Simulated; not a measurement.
Start from this file.

```
CELL_PARAMETERS angstrom
3.79920 0.00000 0.00000
0.00000 3.79920 0.00000
0.00000 0.00000 9.69775
ATOMIC_POSITIONS crystal
Ti 0.00000 0.00000 0.00000
Ti 0.50000 0.00000 0.75000
O 0.50000 0.00000 0.95646
O 0.50000 0.50000 0.70646
O 0.50000 0.00000 0.54354
O 0.00000 0.00000 0.79354
Ti 0.50000 0.50000 0.50000
Ti 0.00000 0.50000 0.25000
O 0.00000 0.50000 0.45646
O 0.00000 0.00000 0.20646
O 0.00000 0.50000 0.04354
O 0.50000 0.50000 0.29354
```

### Say what kind of structure these coordinates give.

The formula is TiO2. The atoms follow space group I4_1/amd (No. 141); the Bravais lattice is body-centred tetragonal. Type of structure: anatase. The cell has 12 atoms, namely 4 Ti, 8 O. The coordination shell of Ti holds six O at 1.95 to 2.00 Å. O is linked to three Ti at 1.95 to 2.00 Å. Some metal-metal contacts may not be counted. The bonds build a three-dimensional framework.

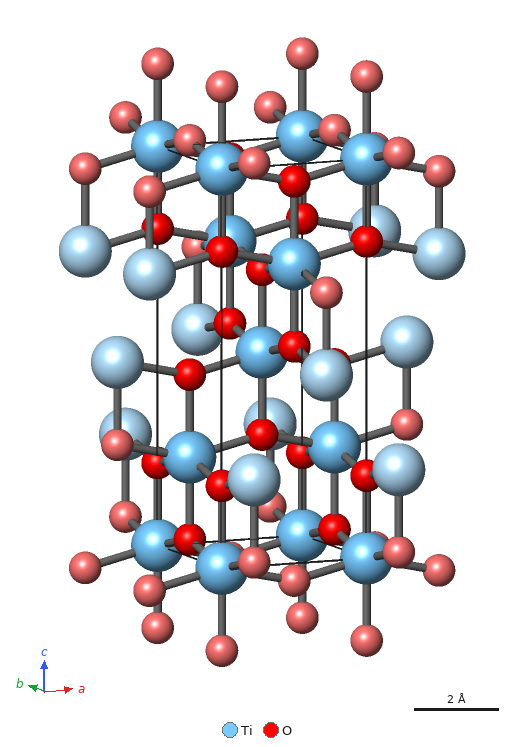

A ball-and-stick rendering, viewed slightly off an axis. The wireframe shows the conventional unit cell. Every bond is drawn to its end, so some atoms lie outside the box, in fainter colours. Colours: titanium blue, oxygen red.

The structure was taken from a structure listed in the Materials Project. The atoms were relaxed in a fixed cell with DFT PBE, scalar-relativistic, plane waves, PAW.

Run time: the PBE relaxation behind this (30 atoms in its input) took 20 s of wall time on 8 threads of Arm Neoverse V2, with a peak memory of 1.2 GiB. Launch command: `dft run input.yaml --threads 8 --pin off --max-ram 16384MiB --backend cpu --events-out ev --progress --plain --runs-dir out`. The host was shared with other jobs. The program was a development build.
